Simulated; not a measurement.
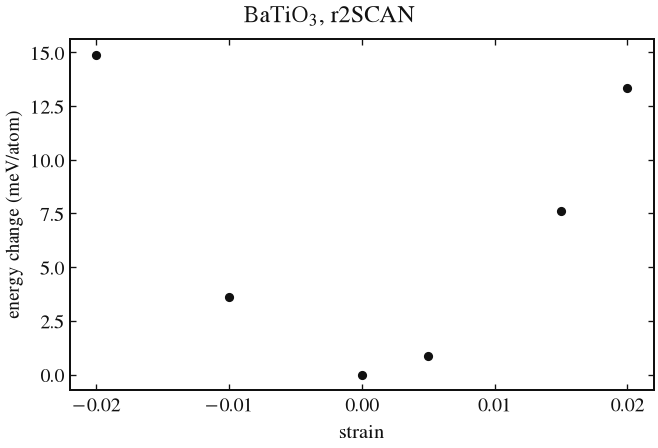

Plotted: energy change against strain for BaTiO₃, space group Amm2 (No. 38).

Structure:
```yaml
crystal:
  lattice:
    - [3.99514, 0.00000, 0.00000]
    - [0.00000, 2.84248, 2.84801]
    - [0.00000, -2.84248, 2.84801]
  atoms:
    - { symbol: Ba, position: [0.00000, 0.00441, 0.00441] }
    - { symbol: Ti, position: [0.50000, 0.51358, 0.51358] }
    - { symbol: O, position: [0.00000, 0.49471, 0.49471] }
    - { symbol: O, position: [0.50000, 0.49543, 0.98809] }
    - { symbol: O, position: [0.50000, 0.98809, 0.49543] }
```

Computed with an electronic-structure code: homogeneous strain of a crystal along one Voigt pattern with engineering shear, fractional coordinates fixed, by plane-wave density functional theory with PAW datasets, free energies less that of the undisturbed cell, pressure positive in compression; scalar-relativistic. Level: r2SCAN+U, no spin polarisation.

```tsv
setting	value
wave cutoff	500 eV
k mesh	6×6×6
occupations	Gaussian
smearing width	0.05 eV
k shift	(0, 0, 0) (mesh steps)
start	relaxed
strain pattern	(1, 1, 0, 0, 0, 0) (xx yy zz yz xz xy with engineering shear)
```

From this curve and the settings, what does the calculation give for the tensile stress summed over the strain pattern, pressure and gap on the k mesh at the same points?

The tensile stress summed over the strain pattern rises from −19.4 GPa at strain −0.020 to 15.7 GPa at 0.020, and changes sign near 0.000. The pressure falls from 7.9 GPa at strain −0.020 to −6.4 GPa at 0.020, and changes sign near 0.000. The gap on the k mesh stays open and runs from 2.896 eV at strain −0.020 to 2.707 eV at 0.020.

```
strain  tensile stress summed over the strain pattern (GPa)  pressure (GPa)  gap on the k mesh (eV)
-0.020                                                -19.4             7.9                   2.896
-0.010                                                 -9.2             3.7                   2.866
 0.000                                                  0.0             0.0                   2.825
 0.005                                                  4.3            -1.7                   2.797
 0.015                                                 12.1            -4.9                   2.742
 0.020                                                 15.7            -6.4                   2.707
```

Cost: 6 of the runs behind this (r2SCAN+U single point; inputs of 5 atoms) needed 51 to 63 s of wall time each (median 51 s), on one thread of Intel Xeon at 2.5 GHz (Skylake/Cascade Lake). Launch command: `dft run input.yaml --threads 1 --pin off --max-ram 2560MiB --backend cpu --events-out ev --progress --plain --runs-dir out`. The hosts were shared, so the times are rough. The program was a development build.
